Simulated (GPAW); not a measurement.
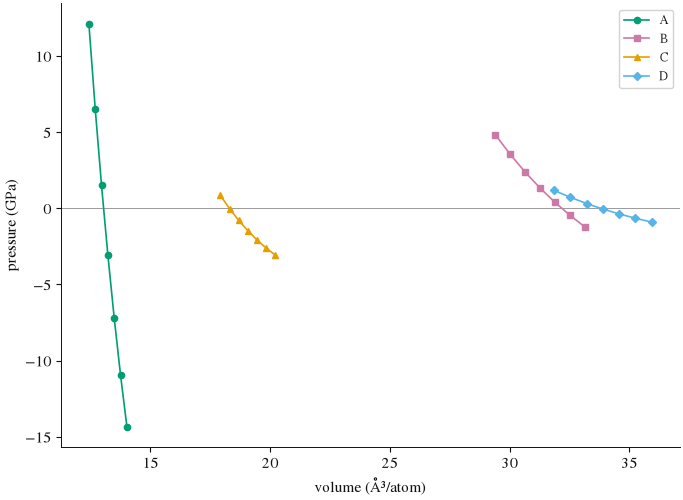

The picture above shows the pressure against volume, with one curve for each compound, for KF, NaI, SnTe and ZrC (all in space group Fm-3m (No. 225)). The labels are replaced by letters.

Computed with GPAW 26.7.0: PAW DFT in plane waves, on a grid or in atomic orbitals, no spin polarisation; energies at scaled volumes of the given cell, shape and fractions fixed, counted from the fit's minimum, third-order Birch-Murnaghan fit. Level: r2SCAN.

```
       setting                                 value
   occupations                           Fermi–Dirac
smearing width                               0.05 eV
    potentials  GPAW PAW data sets (gpaw data 1.2.1)
```

> Which letter stands for which compound?

A: ZrC; B: SnTe; C: KF; D: NaI.

Keep in mind: the fit and the printed pressures may not fully agree, or the minimum may lie near the end of the range.

Time and hardware: 4 timed runs behind this (r2SCAN equation of state; inputs of 2 atoms) took 5.9 to 11 min of wall time each, on one thread of various Arm Neoverse and Intel Xeon processors. The hosts were shared with other jobs, which can slow a run.
